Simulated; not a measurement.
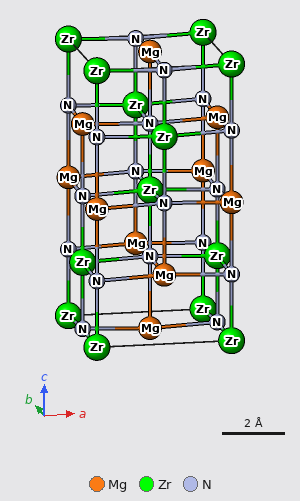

Normal modes of solid MgZrN2, space group I4₁/amd (No. 141), at the zone centre. The picture is a ball-and-stick view of the conventional cell (2 times the calculation's cell), seen from a free direction. Lengths and directions refer to the drawn axes. Only the shorter bonds are drawn.

These are results of an electronic-structure code, DFT PBE, scalar-relativistic, plane waves, PAW, not measurements.

Input file:
```yaml
crystal:
  lattice:
    - [-2.237372891, 2.237372891, 4.6258528851]
    - [2.237372891, -2.237372891, 4.6258528851]
    - [2.237372891, 2.237372891, -4.6258528851]
  atoms:
    - { symbol: Mg, position: [0.5, 0.5, 0.0] }
    - { symbol: Mg, position: [0.25, 0.75, 0.5] }
    - { symbol: Zr, position: [0.75, 0.25, 0.5] }
    - { symbol: Zr, position: [0.0, 0.0, 0.0] }
    - { symbol: "N", position: [0.5100727296, 0.0100727296, 0.5] }
    - { symbol: "N", position: [0.2399272704, 0.2399272704, 0.0] }
    - { symbol: "N", position: [0.9899272704, 0.4899272704, 0.5] }
    - { symbol: "N", position: [0.7600727296, 0.7600727296, 0.0] }
basis:
  ecutwfc: 420
kpoints:
  mp_grid: { grid: [8, 8, 8] }
hamiltonian:
  xc: pbe
scf:
  occupations: { method: gaussian, width: 0.05 }
output:
  eigenvalues: true
phonons:
  method: fd
  supercell: [1, 1, 1]
  amplitude: 0.02
  eigenvectors: true
  dielectric: false
```

Run as
```bash
dft run input.yaml --threads 2 --pin off --max-ram 5120MiB --backend cpu --events-out ev --progress --plain --runs-dir out
```

Frequencies are those without the non-analytic (LO–TO) term.

Question: Give the spectrum at this point.

Answer: The calculation's cell holds 8 atoms, so there are 21 optical modes, in 14 levels. The optical modes span 4E_g + 2A₂u + 3E_u + 3B₁g + B₂u + A₁g. No level is unstable.

```tsv
level	symmetry	frequency (cm⁻¹)	activity
1	E_g	164	Raman-active
2	A₂u	194	infrared-active
3	E_u	206	infrared-active
4	B₁g	229	Raman-active
5	B₁g	279	Raman-active
6	E_g	305	Raman-active
7	A₂u	315	infrared-active
8	E_u	347	infrared-active
9	E_g	375	Raman-active
10	E_u	490	infrared-active
11	E_g	498	Raman-active
12	B₂u	501	silent
13	A₁g	516	Raman-active
14	B₁g	533	Raman-active
```

The modes drawn as arrows (one member of each degenerate set), 6 of the levels:

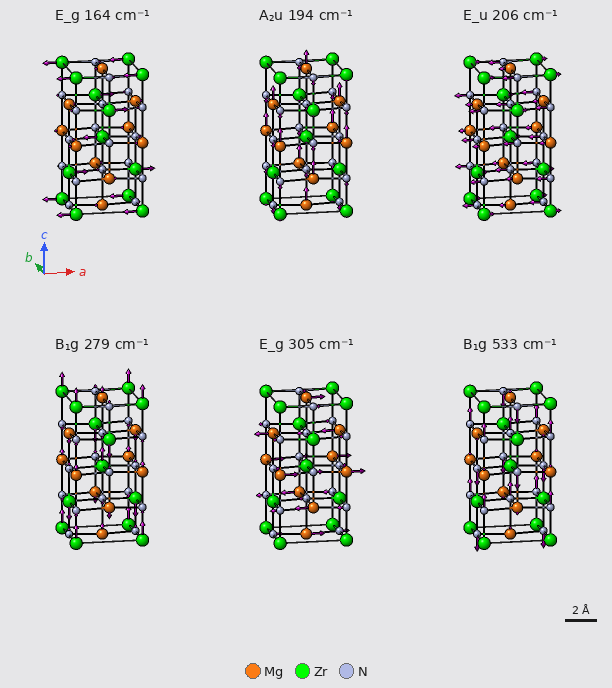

Timing: the PBE phonon run behind this took 3.6 min of wall time on 2 threads of Intel Xeon Platinum 8175M (Skylake/Cascade Lake), with a peak memory of 0.88 GiB. The host was shared, so the time is rough. The program was a development build.
